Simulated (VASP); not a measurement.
**A series of single points on CuI**

System: CuI (4 atoms in the cell).
Method: Kohn-Sham DFT of a periodic cell, PBE, VASP PAW PBE potentials, recommended, no spin polarisation (VASP 6.6.1).

The 7 runs differ only in the geometry, by an even scaling of the cell at fixed fractional positions. The structure derives from an entry of the Crystallography Open Database.

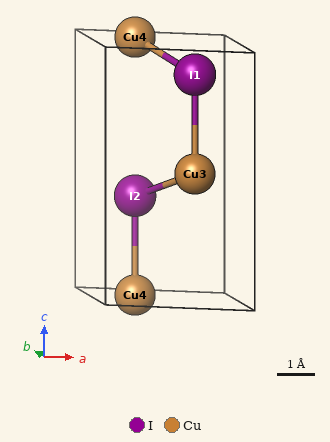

Figure 1. The structure of run 4 (ball-and-stick view of the cell of the calculation, seen slightly off an axis; atoms are numbered from 1 in the order of the input).

**INCAR of run 4**
```
SYSTEM = CuI
PREC = Accurate
ENCUT = 520
EDIFF = 1E-7
ISMEAR = -1
SIGMA = 0.05
LREAL = .False.
LASPH = .True.
NELM = 100
ALGO = Normal
ISIF = 2
LWAVE = .False.
LCHARG = .False.
GGA = PE
NBANDS = 26
```

**KPOINTS of run 4**
```
regular mesh
0
Gamma
  7 7 4
  0 0 0
```

**POSCAR of run 4**
```
CuI
1.0
    4.3100000000      0.0000000000      0.0000000000
   -2.1550000000      3.7325694903      0.0000000000
    0.0000000000      0.0000000000      7.0900000000
I Cu
2 2
Direct
    0.6666666667      0.3333333333      0.8850000000
    0.3333333333      0.6666666667      0.3850000000
    0.6666666667      0.3333333333      0.5000000000
    0.3333333333      0.6666666667      0.0000000000
```

Command:
```bash
cat potpaw_PBE.64/I/POTCAR potpaw_PBE.64/Cu/POTCAR > POTCAR
mpirun -np 1 vasp_std > vasp.out
```

Run 5 has the same physical settings and fractional positions; its lattice vectors (Å) are:
```
   4.338544    0.000000    0.000000
  -2.169272    3.757289    0.000000
   0.000000    0.000000    7.136955
```

**Results, with one run withheld**

| run | volume per atom (Å³) | free energy per atom, from the lowest run given (meV) | pressure (GPa) | gap on the mesh (eV) |
| --- | --- | --- | --- | --- |
| 1 | 26.804 | 9.56 | 2.26 | 1.29 |
| 2 | 27.374 | 3.16 | 1.27 | 1.23 |
| 3 | 27.945 | 0.10 | 0.39 | 1.18 |
| 4 | 28.515 | 0.00 | −0.39 | 1.12 |
| 5 | 29.085 | ? | ? | ? |
| 6 | 29.655 | 7.29 | −1.66 | 1.02 |
| 7 | 30.226 | 14.13 | −2.20 | 0.98 |

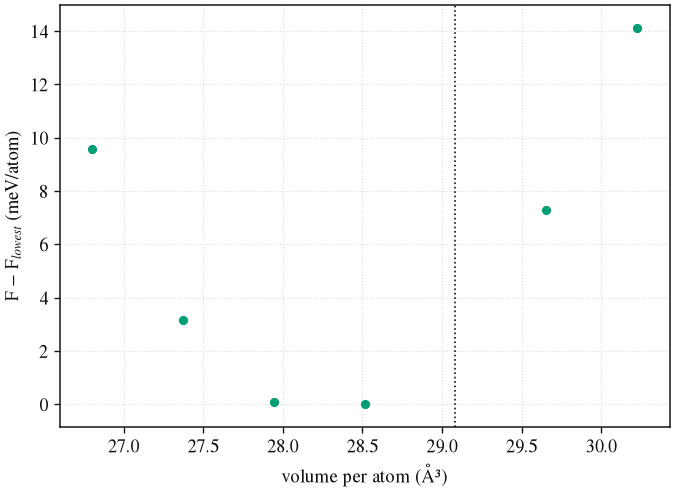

Figure 2. Free energy per atom of the runs given; the dotted line marks run 5.

What should run 5 give?

A cubic polynomial in V^(−2/3) (the Birch–Murnaghan form), fitted to the 6 runs given, misses them by under 0.01 meV per atom. With x = V^(−2/3) − 0.10749 Å⁻², it reads F = −0.23023 − 421.7 x + 6.5156e+05 x² + 3.5749e+06 x³ (meV per atom). At run 5 it gives 2.50 meV per atom, and the run itself gives 2.50. The slope of the fit gives a pressure −dF/dV of −1.04 GPa there, and the run prints −1.06 GPa. The fit has its minimum at 28.248 Å³ per atom, where V d²F/dV² gives 38.4 GPa. Cell shape and fractional positions are held, so this is the stiffness under even scaling; the relaxed bulk modulus wasn't computed. The gap on the mesh goes, without turning, from 1.29 eV in run 1 to 0.98 eV in run 7; run 5 has 1.07 eV. These are gaps of this functional on this mesh, which can miss the band edges; they aren't the measured gap.

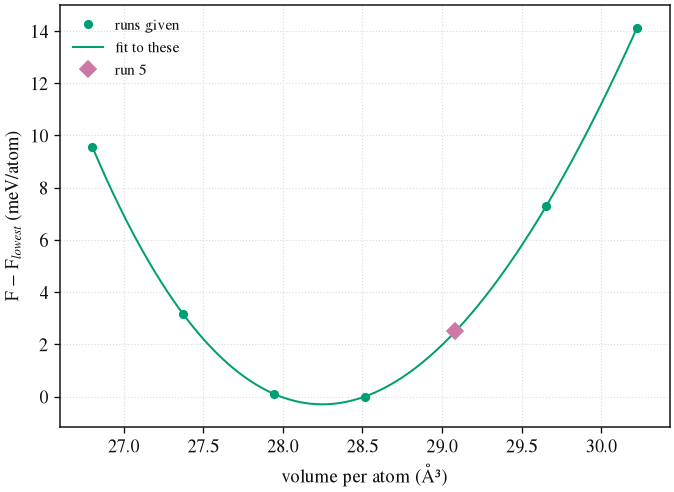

Figure 3. The fit and the withheld run.

**OSZICAR and lines of OUTCAR (run 5)**
```
N       E                     dE             d eps       ncg     rms          rms(c)
DAV:   1     0.273232408073E+03    0.27323E+03   -0.14901E+04  1248   0.147E+03
DAV:   2     0.154129257706E+02   -0.25782E+03   -0.24502E+03  1250   0.309E+02
DAV:   3    -0.101055573557E+02   -0.25518E+02   -0.24996E+02  1700   0.119E+02
DAV:   4    -0.114226689951E+02   -0.13171E+01   -0.13121E+01  1702   0.239E+01
DAV:   5    -0.114801741021E+02   -0.57505E-01   -0.57495E-01  1912   0.470E+00    0.688E+00
DAV:   6    -0.113289781585E+02    0.15120E+00   -0.62364E+00  1544   0.501E+01    0.436E+00
DAV:   7    -0.110875597189E+02    0.24142E+00   -0.15242E+00  1398   0.309E+01    0.225E+00
DAV:   8    -0.110955719816E+02   -0.80123E-02   -0.98171E-02  1960   0.354E+00    0.766E-01
DAV:   9    -0.110878914518E+02    0.76805E-02   -0.34477E-02  1760   0.413E+00    0.254E-01
DAV:  10    -0.110883012136E+02   -0.40976E-03   -0.20034E-03  1382   0.247E-01    0.976E-02
DAV:  11    -0.110882811122E+02    0.20101E-04   -0.10417E-03  1774   0.688E-01    0.471E-02
DAV:  12    -0.110882807166E+02    0.39552E-06   -0.82887E-05  1936   0.988E-02    0.372E-02
DAV:  13    -0.110882780020E+02    0.27146E-05   -0.13136E-05  1736   0.670E-02    0.138E-02
DAV:  14    -0.110882792980E+02   -0.12960E-05   -0.17525E-05  1976   0.763E-02    0.742E-03
DAV:  15    -0.110882792458E+02    0.52207E-07   -0.17314E-06  1990   0.184E-02    0.732E-03
DAV:  16    -0.110882791174E+02    0.12837E-06   -0.16595E-07  1054   0.574E-03    0.239E-03
DAV:  17    -0.110882791918E+02   -0.74410E-07   -0.38967E-07  1158   0.368E-03
   1 F= -.11088279E+02 E0= -.11088279E+02  d E =-.491135E-06
[... from OUTCAR:]
  free energy    TOTEN  =       -11.08827919 eV
  energy without entropy =      -11.08827870  energy(sigma->0) =      -11.08827895
 E-fermi :   4.5636     XC(G=0):  -8.7317     alpha+bet : -8.8194
  free  energy   TOTEN  =       -11.0882791918 eV
  energy  without entropy=      -11.0882787007  energy(sigma->0) =      -11.08827895
```

Wall time of the runs with 4 atoms in the input: PBE single point, 54 s; PBE equation of state (6 runs), 48 to 87 s each. They ran on one MPI rank of Intel Xeon Platinum 8559C (Emerald Rapids). This isn't a like-for-like benchmark. The hosts were shared with other jobs, which can slow a run.
